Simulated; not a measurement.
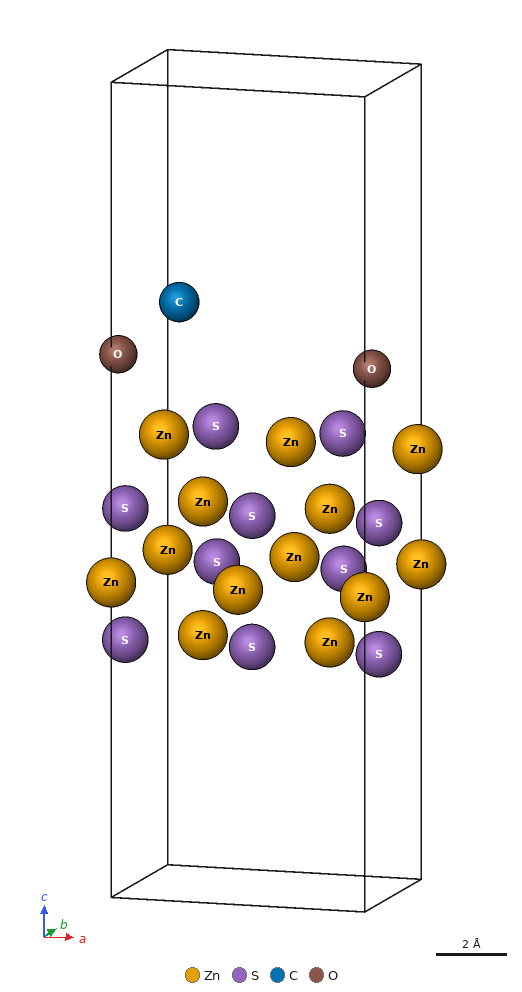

View from the side at a slight tilt, drawn as a spheres-only model. Atoms at the boundary of the simulation cell (the box) are drawn once for each face, edge or corner they touch.

Zn8CS8O, a = 7.60 Å, b = 5.38 Å, c = 23.70 Å, α = 90.00°, β = 90.00°, γ = 90.00°.

Electronic-structure method: DFT PBE+D3(BJ), scalar-relativistic, plane waves, PAW. Parameters: plane-wave cutoff 420 eV, k-points on a 2×3×1 grid, Gaussian smearing of 0.05 eV, no spin polarisation.

Question: Does it come out as a metal, or with a gap?

Answer: A semiconductor at this level, with a gap of 1.86 eV on the k-mesh (the true edges may lie between mesh points, so the gap can be somewhat smaller).

Starting structure: a structure based on an entry of the Crystallography Open Database, from which, or from its relaxed cell, a slab was cut and an adsorbate added. The atoms were relaxed in a fixed cell with the program, DFT PBE+D3(BJ), scalar-relativistic, plane waves, PAW, but for eight held in place.

Some atoms or directions were held in place while the rest relaxed, and force components of up to 1.1 eV/Å remain.

Timing: the PBE+D3(BJ) relaxation behind this (18 atoms in its input) took 7.7 min of wall time on 4 threads of Arm Neoverse V1, with a peak memory of 1.8 GiB. The command was `dft run input.yaml --threads 4 --pin off --max-ram 10240MiB --backend cpu --events-out ev --progress --plain --runs-dir out`. The host was shared, and the program was a development build.
